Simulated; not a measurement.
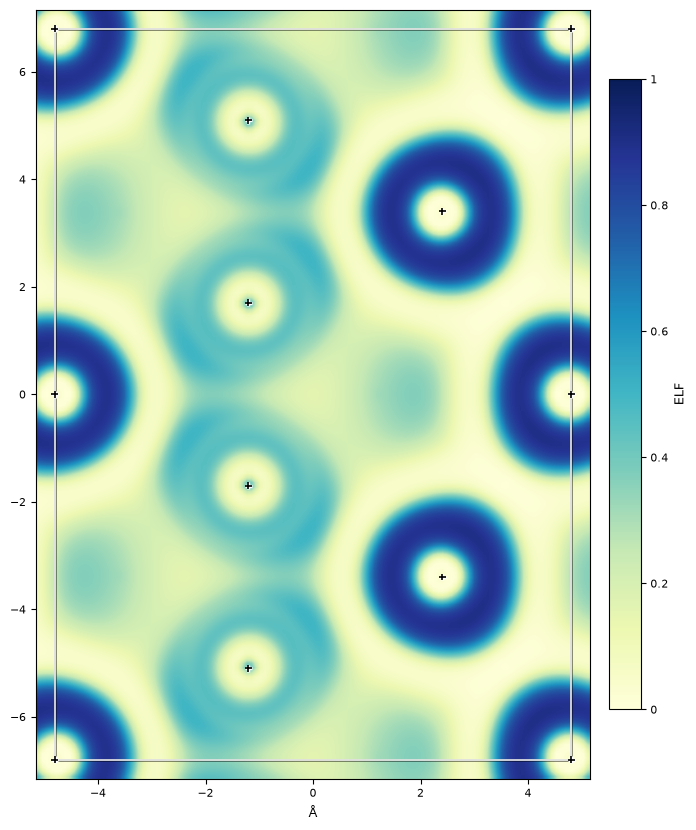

The ELF on a plane through atoms (crosses mark nuclei in the plane).

The calculation used DFT PBE, scalar-relativistic, plane waves, PAW.

Candidates:
A. AlP, a = 6.38 Å, b = 6.73 Å, c = 6.73 Å, α = 120.00°, β = 90.00°, γ = 90.00°. Space group P6₃mc; a structure from a database of computed crystals, not necessarily the ambient phase.
B. CsBi2, a = 9.62 Å, b = 9.62 Å, c = 9.62 Å, α = 90.00°, β = 90.00°, γ = 90.00°. Space group Fd-3m; a structure from a database of computed crystals, not necessarily the ambient phase; changed on purpose from its base cell (volume × 0.94).
C. Al5FeP6 (cell charge −1, with a compensating background) (cell with a defect), a = 6.38 Å, b = 6.73 Å, c = 6.73 Å, α = 120.00°, β = 90.00°, γ = 90.00°. Spin-polarised.

**Which system is this?**

Candidate B: CsBi2 on the (110) plane of the conventional cell, which holds Cs and Bi. Bi–Bi (3.40 Å): the ELF is about 0.30 at the midpoint. Cs–Bi (3.99 Å): the ELF is about 0.10 at the midpoint (no shared electron pair shows on this line).

Wall times: PBE single point (2 runs, 6 to 12 atoms), 1.3 to 10 s each on 1 to 4 threads; PBE relaxation (12 atoms), 6.7 s on 4 threads. They ran on various AMD EPYC, Arm Neoverse and Intel Xeon processors. The times give a sense of scale, and aren't a controlled comparison. The hosts were shared with other jobs. The program was a development build.
